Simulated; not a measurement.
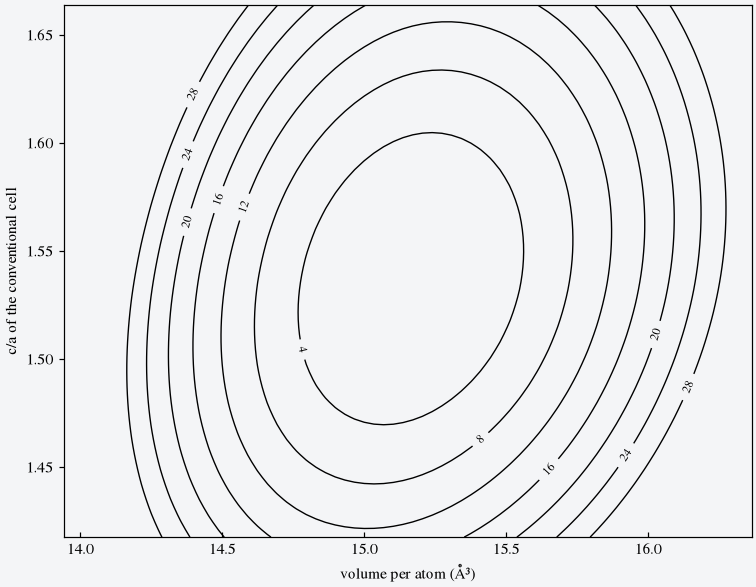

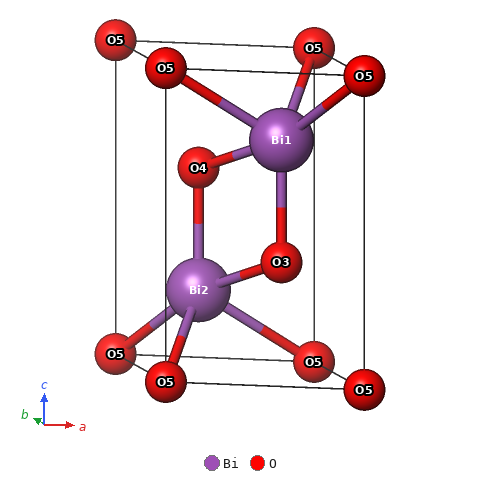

Energy landscape of Bi2O3 (P-3m1, No. 164; 5 atoms in the cell). The energy is mapped over volume and the cell's shape. The first coordinate is: volume per atom; the second: c/a of the conventional cell. Relaxed at each point: the atoms inside the fixed cell. The grid has 7 × 7 points. Points are written as (first, second). All energies are given in meV/atom relative to the lowest grid point. These are results of DFT PBEsol, scalar-relativistic, plane waves, PAW, not measurements. Settings: cutoff 520 eV, k-mesh 9×9×6 in the order of the run's cell vectors, gaussian smearing 0.05 eV, no spin polarisation.

Drawn: contour lines labelled in meV/atom (none above 28). Between grid points the surface is interpolated. The second picture is the structure at the lowest point

What does the map say about the system?

Answer. The lowest grid point is at (15.15 Å³, 1.536). No other kind of well shows on this grid. The highest grid point, (13.94 Å³, 1.664), lies 71.6 meV/atom above the lowest. Round the minimum the valley is somewhat tilted: raising volume per atom shifts the best value of c/a of the conventional cell upwards (coupling k₁₂/√(k₁₁k₂₂) about −0.2). The gap on the k-mesh is 1.2 eV at the lowest point and runs from 1.1 to 1.2 eV over the map.

Grid values (meV/atom):

```tsv
c/a of the conventional cell ↓, volume per atom →	13.94	14.35	14.75	15.15	15.56	15.96	16.37
1.664	71.6	40.8	22.2	14.2	15.3	24.2	39.9
1.620	59.8	30.4	13.1	6.2	8.3	18.1	34.6
1.577	51.2	23.3	7.3	1.5	4.6	15.3	32.5
1.536	45.7	19.3	4.6	0.0	4.1	15.6	33.6
1.495	43.4	18.4	5.0	1.6	6.7	19.1	37.8
1.456	44.0	20.5	8.4	6.1	12.2	25.5	44.9
1.417	47.8	25.6	14.7	13.5	20.5	34.6	54.7
```

Each point was launched as `dft run input.yaml --threads 1 --pin off --max-ram 2048MiB --backend cpu --events-out ev --progress --plain --runs-dir out`. Time for the 49 points that were run: 18 min on 1 thread of Intel(R) Xeon(R) 6975P-C (Granite Rapids) (shared host).
